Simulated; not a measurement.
Cell and atoms:

```yaml
crystal:
  lattice:
    - [3.01600, 3.01600, 0.00000]
    - [-3.01600, 3.01600, 0.00000]
    - [0.00000, 0.00000, 4.21450]
  atoms:
    - { symbol: O, position: [0.00000, 0.50000, 0.00000] }
    - { symbol: Co, position: [0.00000, 0.00000, 0.00000] }
    - { symbol: O, position: [0.00000, 0.00000, 0.50000] }
    - { symbol: O, position: [0.50000, 0.00000, 0.00000] }
    - { symbol: Co, position: [0.00000, 0.50000, 0.50000] }
    - { symbol: Co, position: [0.50000, 0.50000, 0.00000] }
    - { symbol: O, position: [0.50000, 0.50000, 0.50000] }
    - { symbol: Co, position: [0.50000, 0.00000, 0.50000] }
```

Work out the structure from the coordinates.

Answer. The structure is one of CoO. Strictly the space group is I4/mmm (No. 139, within 0.01 Å). It is a distorted form of a face-centred cubic structure, space group Fm-3m (No. 225) within 0.25 Å: rock salt (NaCl type). Cell content: 4 Co, 4 O, that is 4 formula units. O is linked to six Co in an octahedral arrangement at 2.11 to 2.13 Å. Around each Co lie six O in an octahedral arrangement at 2.11 to 2.13 Å. The bonds build a three-dimensional framework.

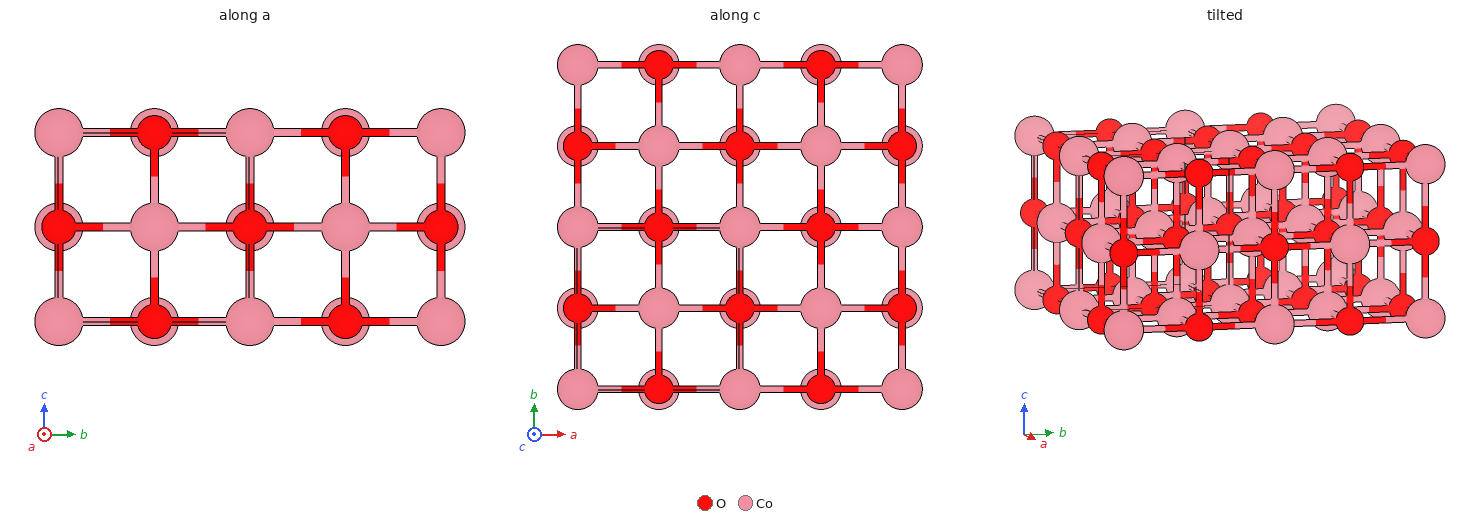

The image is a ball-and-stick drawing of a crystal, viewed along the a axis, along the c axis and slightly off an axis. The drawn cell (a repeat of the simulation cell) (solid box) is repeated to 2×2×1 cells.

Starting structure: a structure as deposited in the Crystallography Open Database. Earlier steps of the study, as a rule a relaxation of our own, may have changed the cell and positions, so they can lie some per cent off the listed ones. It went into a calculation with the program.

Cost: a run of the PBE single point behind this (2 atoms in its input) needed 4.2 s of wall time on one thread of Intel Xeon Platinum 8259CL (Skylake/Cascade Lake). Launch command: `dft run input.yaml --threads 1 --pin off --max-ram 2560MiB --backend cpu --events-out ev --progress --plain --runs-dir out`. The host was shared, and the program was a development build.
